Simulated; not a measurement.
# In3GaN4: a changed input and its effect

System: In3GaN4 (P3m1, 8 atoms in the cell).
Method of run A: DFT, r2SCAN, plane waves, PAW, no spin polarisation.

The structure derives from a Materials Project entry. Text and figures count atoms from 1; the logs count them from 0 in places.

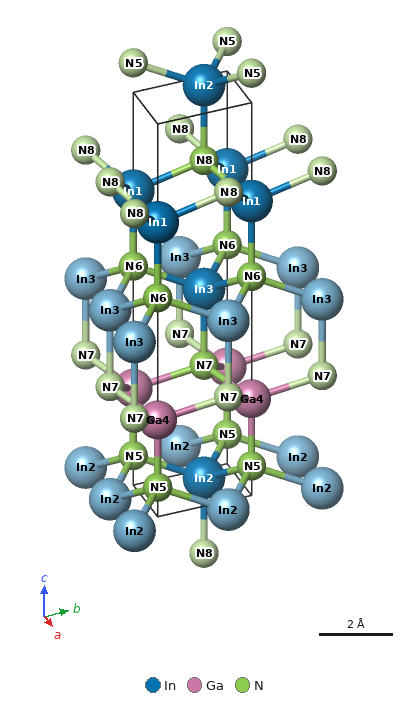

**Figure 1.** The input geometry (ball-and-stick view of the cell of the calculation, seen slightly off an axis; neighbours outside the cell are drawn fainter; atoms are numbered from 1 in the order of the input). Near neighbours in the crystal (not all of them lie inside the picture): In has 4 N at 2.13 to 2.18 Å; Ga has 4 N at 1.93 to 2.07 Å; N has 1 Ga at 1.93 Å and 3 In at 2.13 Å; N has 4 In at 2.13 to 2.16 Å; N has 3 Ga at 2.07 Å and 1 In at 2.18 Å.

**The input, run A**
```yaml
crystal:
  lattice:
    - [3.455102624, 0.0, 0.0]
    - [-1.727551312, 2.9922066451, 0.0]
    - [0.0, 0.0, 11.2485965822]
  atoms:
    - { symbol: In, position: [0.0, 0.0, 0.7495491707] }
    - { symbol: In, position: [0.3333333333, 0.6666666667, 0.0090330953] }
    - { symbol: In, position: [0.3333333333, 0.6666666667, 0.4898714205] }
    - { symbol: Ga, position: [0.0, 0.0, 0.2465144191] }
    - { symbol: "N", position: [0.0, 0.0, 0.0751713377] }
    - { symbol: "N", position: [0.0, 0.0, 0.5576827466] }
    - { symbol: "N", position: [0.3333333333, 0.6666666667, 0.2958305147] }
    - { symbol: "N", position: [0.3333333333, 0.6666666667, 0.8171452953] }
basis:
  ecutwfc: 500
kpoints:
  mp_grid: { grid: [12, 12, 4] }
hamiltonian:
  xc: r2scan
scf:
  occupations: { method: gaussian, width: 0.01 }
  n_extra_bands: 8
output:
  forces: true
  eigenvalues: true
  stress: true
```

Launched with:
```bash
dft run input.yaml --threads 2 --pin off --max-ram 5120MiB --backend cpu --events-out ev --progress --plain --runs-dir out
```

Hardware: 2 threads of Arm Neoverse V2, 24 GiB of memory available, shared host.

**Output, shortened to warnings, some set-up lines, iterations and results (run A)**
```
Basis set: ecut = 500 eV, 2969 PW (Γ), exchange–correlation on 108×108×360 points (64 copies of the dense FFT grid, shifted against one another)
Symmetry: 6 space group operations
k-points: 69 of 576 (time reversal used)
Initial density: superposition of atomic densities (neutral atoms: chi_scale 0, normalization atom), corrected by the library's trained network
[...]
SCF iter   1: F=—  HF=-22166.292608 eV  |F-HF|=—  |Δ(HF+E_count)|=         —  Δρ=9.74e-3  dr2=5.73e-2  dr2_τ=3.00e-1  ethr=1.77e-3  ⟨swp⟩=7.0  Hψ=11870  notcnv=0
SCF iter   2: F=—  HF=-22166.391368 eV  |F-HF|=—  |Δ(HF+E_count)|=   9.88e-2  Δρ=5.02e-3  dr2=1.91e-2  dr2_τ=6.55e-4  ethr=7.96e-5  ⟨swp⟩=3.0  Hψ=6679  notcnv=0  defer=249
SCF iter   3: F=—  HF=-22166.390437 eV  |F-HF|=—  |Δ(HF+E_count)|=   9.30e-4  Δρ=2.27e-3  dr2=2.63e-3  dr2_τ=4.00e-4  ethr=2.66e-5  ⟨swp⟩=2.6  Hψ=5397  notcnv=0  defer=249
SCF iter   4: F=—  HF=-22166.390235 eV  |F-HF|=—  |Δ(HF+E_count)|=   2.02e-4  Δρ=4.21e-4  dr2=1.36e-4  dr2_τ=1.49e-5  ethr=3.65e-6  ⟨swp⟩=2.0  Hψ=5366  notcnv=0  defer=249
SCF iter   5: F=—  HF=-22166.390311 eV  |F-HF|=—  |Δ(HF+E_count)|=   7.59e-5  Δρ=1.62e-4  dr2=3.52e-5  dr2_τ=4.09e-6  ethr=1.89e-7  ⟨swp⟩=2.0  Hψ=5007  notcnv=0  defer=249
SCF iter   6: F=—  HF=-22166.390312 eV  |F-HF|=—  |Δ(HF+E_count)|=   7.97e-7  Δρ=6.24e-5  dr2=4.48e-6  dr2_τ=3.35e-7  ethr=4.89e-8  ⟨swp⟩=2.7  Hψ=4848  notcnv=0  defer=249
SCF iter   7: F=—  HF=-22166.390315 eV  |F-HF|=—  |Δ(HF+E_count)|=   2.54e-6  Δρ=1.85e-5  dr2=4.22e-7  dr2_τ=3.30e-8  ethr=6.22e-9  ⟨swp⟩=2.0  Hψ=5124  notcnv=0  defer=249
SCF iter   8: F=-22166.390315 eV  HF=-22166.390315 eV  |F-HF|=8.91e-10  |Δ(HF+E_count)|=   8.85e-9  Δρ=7.04e-6  dr2=4.85e-8  dr2_τ=4.74e-9  ethr=1.39e-10  ⟨swp⟩=10.7  …
SCF 1 converged in 8 iterations: F = -22166.390315 eV  dr2 = 4.85e-8
SCF converged after 8 iterations
Free energy (F): -22166.390315 eV
Harris-Foulkes:  -22166.390315 eV  (|F-HF|=8.91e-10)
Internal energy: -22166.390315 eV  (E = F + TS)
E sigma→0 (E₀):  -22166.390315 eV
Fermi energy:    9.481748 eV
--- Per-component energies (eV) ---
  E_band       = -58.693542
  E_kinetic    = 1367.828440
  E_local      = -5875.264651  (includes V_loc(G=0)·N_el)
  E_nonlocal   = 1722.733866
  E_hartree    = 2429.576679
  E_xc         = -899.149490
  E_vxc        = -710.971630  (∫ρ·V_xc dr)
  E_paw        = -15087.925768  (= ΣΔE_a)
  E_vpaw       = -1466.048529  (= ΣTr[D̂ρ^β])
  E_aug_tail   = 0.000050  (compensation charges beyond the density's cutoff)
  E_vtau       = 43.878530  (kinetic-family band-sum trace: ∫τ·v_τ [+ j·A + Jᵃ·Aᵃ] dr)
  E_ewald      = -5826.314751
  E_core_change = 2.125309  (= ΣΔE_core)
  E_smearing   = -0.000000  (= −TS)
  E_closure    = -0.000000  (closes the sum)
  Σ components = -22166.390315   (vs F -22166.390315, Δ=0.00e0)
--- Forces (eV/Å), atoms counted from 1 ---
  atom   1  In    -0.00000000     0.00000000    -0.00279775
  atom   2  In     0.00000000    -0.00000000    -0.00278654
  atom   3  In     0.00000000    -0.00000000    -0.00406824
  atom   4  Ga    -0.00000000     0.00000000    -0.00186408
  atom   5  N      0.00000000    -0.00000000     0.00223780
  atom   6  N     -0.00000000     0.00000000     0.00290022
  atom   7  N      0.00000000    -0.00000000     0.00340349
  atom   8  N     -0.00000000    -0.00000000     0.00304320
  max |Σ_I F_I| component: 6.81e-5 eV/Å
--- Stress (GPa, compression-positive) ---
        0.001343       0.000000       0.000000
        0.000000       0.001343      -0.000000
        0.000000      -0.000000      -0.016386
  P = ⅓ Tr σ = -0.0046 GPa (-0.046 kbar)
```

The input of run B differs as follows (lines with − go, lines with + come):
```diff
-    - [3.455102624, 0.0, 0.0]
-    - [-1.727551312, 2.9922066451, 0.0]
-    - [0.0, 0.0, 11.2485965822]
+    - [3.5257208623, 0.0, 0.0]
+    - [-1.7628604311, 3.0533638334, 0.0]
+    - [0.0, 0.0, 11.4506531246]
-    - { symbol: In, position: [0.0, 0.0, 0.7495491707] }
-    - { symbol: In, position: [0.3333333333, 0.6666666667, 0.0090330953] }
-    - { symbol: In, position: [0.3333333333, 0.6666666667, 0.4898714205] }
-    - { symbol: Ga, position: [0.0, 0.0, 0.2465144191] }
-    - { symbol: "N", position: [0.0, 0.0, 0.0751713377] }
-    - { symbol: "N", position: [0.0, 0.0, 0.5576827466] }
-    - { symbol: "N", position: [0.3333333333, 0.6666666667, 0.2958305147] }
-    - { symbol: "N", position: [0.3333333333, 0.6666666667, 0.8171452953] }
+    - { symbol: In, position: [0.0, 0.0, 0.7500003999] }
+    - { symbol: In, position: [0.3333333333, 0.6666666667, 0.0092861719] }
+    - { symbol: In, position: [0.3333333333, 0.6666666667, 0.4905678685] }
+    - { symbol: Ga, position: [0.0, 0.0, 0.2456507415] }
+    - { symbol: "N", position: [0.0, 0.0, 0.07458769] }
+    - { symbol: "N", position: [0.0, 0.0, 0.5576188168] }
+    - { symbol: "N", position: [0.3333333333, 0.6666666667, 0.2961899218] }
+    - { symbol: "N", position: [0.3333333333, 0.6666666667, 0.8168963895] }
-  n_extra_bands: 8
```

How does run B compare with run A?

With the same functional and potentials, run B lies 21.8 meV per atom higher. The gap on the mesh goes from 0.28 to 0.08 eV. The pressure goes from 0.00 to −7.60 GPa. The volume per atom goes from 14.54 to 15.41 Å³. The number of SCF iterations is the same. The plane waves at Γ go from 2969 to 3089.

**Output, shortened to warnings, some set-up lines, iterations and results (run B)**
```
Basis set: ecut = 500 eV, 3089 PW (Γ), exchange–correlation on 108×108×360 points (64 copies of the dense FFT grid, shifted against one another)
Symmetry: 6 space group operations
k-points: 69 of 576 (time reversal used)
Initial density: superposition of atomic densities (neutral atoms: chi_scale 0, normalization atom), corrected by the library's trained network
[...]
SCF iter   1: F=—  HF=-22166.135391 eV  |F-HF|=—  |Δ(HF+E_count)|=         —  Δρ=9.49e-3  dr2=5.60e-2  dr2_τ=2.44e-1  ethr=1.77e-3  ⟨swp⟩=6.9  Hψ=11729  notcnv=0
SCF iter   2: F=—  HF=-22166.216482 eV  |F-HF|=—  |Δ(HF+E_count)|=   8.11e-2  Δρ=4.79e-3  dr2=1.82e-2  dr2_τ=6.50e-4  ethr=7.77e-5  ⟨swp⟩=3.0  Hψ=6679  notcnv=0  defer=247
SCF iter   3: F=—  HF=-22166.215724 eV  |F-HF|=—  |Δ(HF+E_count)|=   7.58e-4  Δρ=2.18e-3  dr2=2.62e-3  dr2_τ=3.86e-4  ethr=2.52e-5  ⟨swp⟩=2.6  Hψ=5424  notcnv=0  defer=178
SCF iter   4: F=—  HF=-22166.215521 eV  |F-HF|=—  |Δ(HF+E_count)|=   2.03e-4  Δρ=3.88e-4  dr2=1.39e-4  dr2_τ=1.56e-5  ethr=3.64e-6  ⟨swp⟩=2.0  Hψ=5467  notcnv=0  defer=178
SCF iter   5: F=—  HF=-22166.215599 eV  |F-HF|=—  |Δ(HF+E_count)|=   7.83e-5  Δρ=1.57e-4  dr2=3.44e-5  dr2_τ=4.09e-6  ethr=1.93e-7  ⟨swp⟩=2.0  Hψ=4877  notcnv=0  defer=178
SCF iter   6: F=—  HF=-22166.215603 eV  |F-HF|=—  |Δ(HF+E_count)|=   4.23e-6  Δρ=6.35e-5  dr2=5.11e-6  dr2_τ=4.95e-7  ethr=4.78e-8  ⟨swp⟩=2.0  Hψ=3635  notcnv=0  defer=178
SCF iter   7: F=—  HF=-22166.215606 eV  |F-HF|=—  |Δ(HF+E_count)|=   2.48e-6  Δρ=1.64e-5  dr2=3.41e-7  dr2_τ=2.33e-8  ethr=7.10e-9  ⟨swp⟩=2.0  Hψ=5066  notcnv=0  defer=178
SCF iter   8: F=-22166.215606 eV  HF=-22166.215606 eV  |F-HF|=7.69e-9  |Δ(HF+E_count)|=   5.74e-8  Δρ=7.27e-6  dr2=5.33e-8  dr2_τ=6.28e-9  ethr=1.39e-10  ⟨swp⟩=10.7  Hψ=12809 …
SCF 1 converged in 8 iterations: F = -22166.215606 eV  dr2 = 5.33e-8
SCF converged after 8 iterations
Free energy (F): -22166.215606 eV
Harris-Foulkes:  -22166.215606 eV  (|F-HF|=7.69e-9)
Internal energy: -22166.215606 eV  (E = F + TS)
E sigma→0 (E₀):  -22166.215606 eV
Fermi energy:    8.506799 eV
--- Per-component energies (eV) ---
  E_band       = -113.990604
  E_kinetic    = 1357.992562
  E_local      = -6036.293600  (includes V_loc(G=0)·N_el)
  E_nonlocal   = 1721.494519
  E_hartree    = 2485.183292
  E_xc         = -895.805392
  E_vxc        = -706.451522  (∫ρ·V_xc dr)
  E_paw        = -15086.922397  (= ΣΔE_a)
  E_vpaw       = -1464.907120  (= ΣTr[D̂ρ^β])
  E_aug_tail   = 0.000055  (compensation charges beyond the density's cutoff)
  E_vtau       = 43.811989  (kinetic-family band-sum trace: ∫τ·v_τ [+ j·A + Jᵃ·Aᵃ] dr)
  E_ewald      = -5713.989955
  E_core_change = 2.125309  (= ΣΔE_core)
  E_smearing   = -0.000000  (= −TS)
  E_closure    = -0.000000  (closes the sum)
  Σ components = -22166.215606   (vs F -22166.215606, Δ=0.00e0)
--- Forces (eV/Å), atoms counted from 1 ---
  atom   1  In    -0.00000000    -0.00000000    -0.00001065
  atom   2  In     0.00000000     0.00000000    -0.00105369
  atom   3  In     0.00000000     0.00000000    -0.00025175
  atom   4  Ga    -0.00000000    -0.00000000    -0.00708254
  atom   5  N      0.00000000    -0.00000000     0.00654430
  atom   6  N      0.00000000    -0.00000000     0.00016126
  atom   7  N      0.00000000     0.00000000     0.00159464
  atom   8  N      0.00000000     0.00000000     0.00013889
  max |Σ_I F_I| component: 4.05e-5 eV/Å
--- Stress (GPa, compression-positive) ---
       -7.594347       0.000000      -0.000000
       -0.000000      -7.594347       0.000000
       -0.000000       0.000000      -7.611025
  P = ⅓ Tr σ = -7.5999 GPa (-75.999 kbar)
```

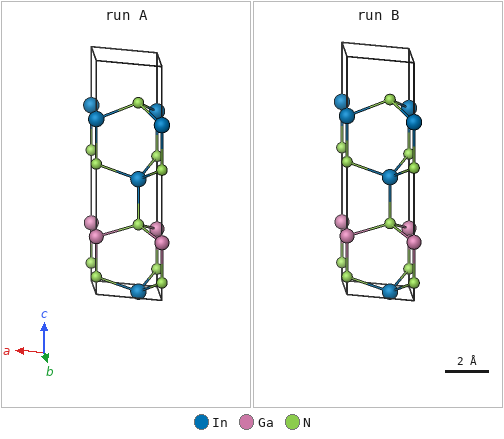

**Figure 2.** The two input geometries at one scale (ball-and-stick view of the cell of the calculation, seen at an oblique angle). The atom that moves furthest relative to the cell is the Ga atom (0.010 Å). By element the largest moves are Ga 0.010 Å, In 0.008 Å, N 0.007 Å. (The mean shift of all atoms is removed.) The drawn cell changes as follows: a = b 3.455 → 3.526 Å (+2.0 %), c 11.249 → 11.451 Å (+1.8 %); the volume changes by +6.0 %. Among the contacts that change: Ga–N 2.071 → 2.116 Å, In–N 2.158 → 2.203 Å, In–N 2.183 → 2.226 Å, In–N 2.136 → 2.176 Å.

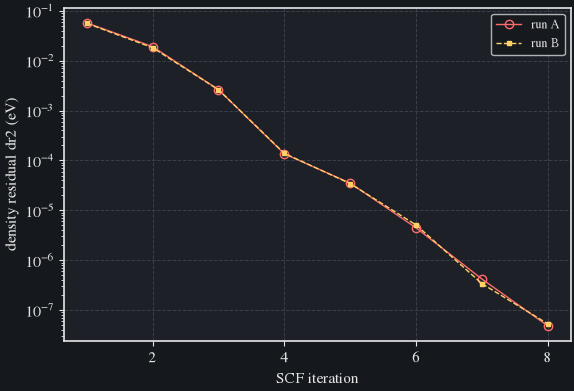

**Figure 3.** Convergence of the two runs: density residual dr2 against the SCF iteration. Run A takes 8 iterations in all, and run B takes 8.

**The two runs side by side**

| quantity | run A | run B |
| --- | --- | --- |
| outcome | converged | converged |
| free energy per atom (eV) | −2770.7988 | −2770.7770 |
| gap on the mesh (eV) | 0.28 | 0.08 |
| pressure (GPa) | 0.00 | −7.60 |
| volume per atom (Å³) | 14.54 | 15.41 |
| largest force (eV/Å) | 0.004 | 0.007 |
| SCF iterations | 8 | 8 |
| irreducible k-points | 69 | 69 |
| plane waves at Γ | 2969 | 3089 |
| wall time (shared host) | 36 s | 34 s |

For run B: The cell is under a tension of 7.6 GPa at this level, so it is not at its volume of zero pressure.
